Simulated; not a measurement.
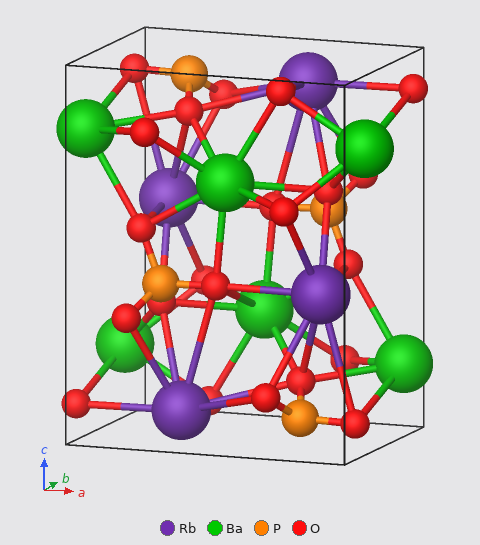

Crystal structure, ball-and-stick style, seen slightly off an axis. One conventional unit cell is framed, with atoms on its boundary repeated.

The composition is RbBaPO4.

To which atoms is each P bonded?

Each P has four O in a tetrahedral arrangement.

Is the bonded network molecular, chain-like, layered or three-dimensional?

With all bonds counted the structure is a three-dimensional framework. Leaving out the bonds to Ba and Rb, what remains is separate PO4 groups.

The structure comes from a structure listed in the Materials Project. Earlier steps of the study may have refined or changed the cell and positions. The program was used for an electronic-structure calculation on it.

The run behind this (28 atoms in its input) took 97 s of wall time on one thread of Arm Neoverse V1. The host was shared, so the time is rough. The program was a development build.
